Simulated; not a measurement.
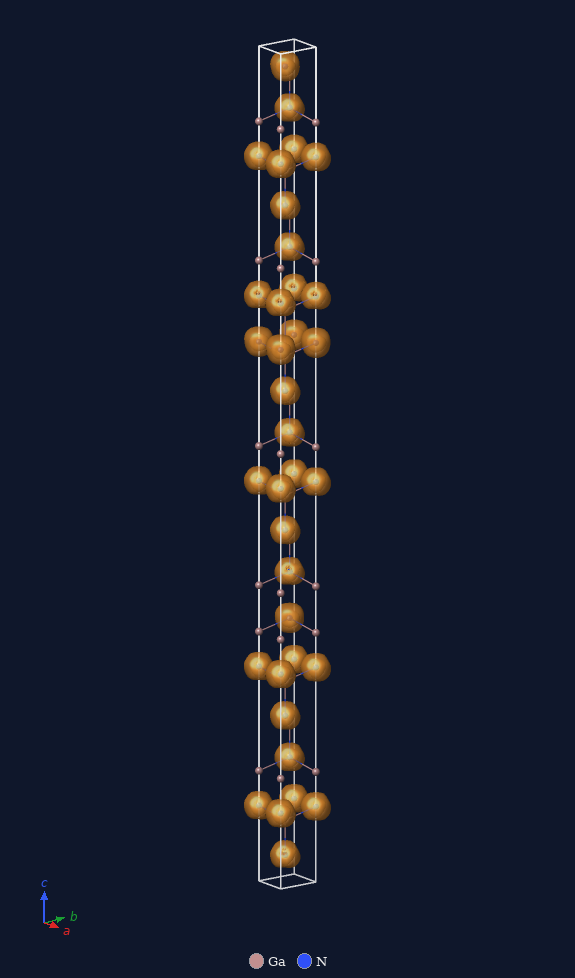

The picture shows: GaN. Isosurface of the ELF at 0.75 (orange), seen slightly off an axis. Only the valence region is drawn (cores and ρ < 0.01 e/Å³ removed). Sticks mark near contacts.

Space group R3m; a point of a scan over the structure, not its minimum; a structure from a database of computed crystals, not necessarily the ambient phase; not relaxed (largest force 0.9 eV/Å); PAW files of the earlier set (soft_1).

All numbers below come from DFT LDA, scalar-relativistic, plane waves, PAW.

Input

```
crystal:
  lattice:
    - [2.2275786494, -2.2275786494, 0.0]
    - [2.2275786494, 0.0, -2.2275786494]
    - [10.3953670303, 8.1677883809, 8.1677883809]
  atoms:
    - { symbol: Ga, position: [0.8680666667, -0.1319333333, 0.3958] }
    - { symbol: Ga, position: [0.2569555556, 0.2569555556, 0.2291333333] }
    - { symbol: Ga, position: [0.4791777778, 0.4791777778, 0.5624666667] }
    - { symbol: Ga, position: [0.7014, 0.7014, 0.8958] }
    - { symbol: Ga, position: [0.0902888889, 0.0902888889, 0.7291333333] }
    - { symbol: Ga, position: [0.6458444444, 0.6458444444, 0.0624666667] }
    - { symbol: "N", position: [0.5208444444, 0.5208444444, 0.4374666667] }
    - { symbol: "N", position: [-0.0902666667, -0.0902666667, 0.2708] }
    - { symbol: "N", position: [0.1319555556, 0.1319555556, 0.6041333333] }
    - { symbol: "N", position: [0.3541777778, 0.3541777778, 0.9374666667] }
    - { symbol: "N", position: [-0.2569333333, -0.2569333333, 0.7708] }
    - { symbol: "N", position: [0.2986222222, 0.2986222222, 0.1041333333] }
basis:
  ecutwfc: 520.0
kpoints:
  mp_grid: { grid: [10, 10, 2] }
hamiltonian:
  xc: lda
  pseudopotentials: { kind: paw, paw: { folder: soft_1 } }
scf:
  occupations: { method: gaussian, width: 0.05 }
output:
  forces: true
  stress: true
  eigenvalues: true
  write_density: true
  write_potential: true
  elf: true
  volumetric_format: npy
```

Command:

```sh
dft run input.yaml --threads 2 --pin off --max-ram 4096MiB --backend cpu --events-out ev --progress --plain --runs-dir out
```

Below, planes, directions and counts refer to the conventional cell (a = 3.15 Å, b = 3.15 Å, c = 46.30 Å, α = 90.00°, β = 90.00°, γ = 120.00°).

Question: Where are the electrons localised?

Answer: The surface consists of 18 regions wrapped around N (the valence shell of each), counted in one cell of 36 atoms. Any copies at cell faces, edges or corners count once. Profiles from the grid: Ga–N (1.93 Å): the ELF peaks at about 0.85 in the valence shell of N, 0.6 Å from its nucleus, and is about 0.50 at the midpoint. Ga–Ga (2.57 Å): the ELF is about 0.25 at the midpoint; no localised pair shows between them.

Time and hardware: the LDA single point behind this (12 atoms in its input) took 95 s on 2 threads of Arm Neoverse N1, with a peak memory of 0.74 GiB. The host was shared, and the program was a development build.
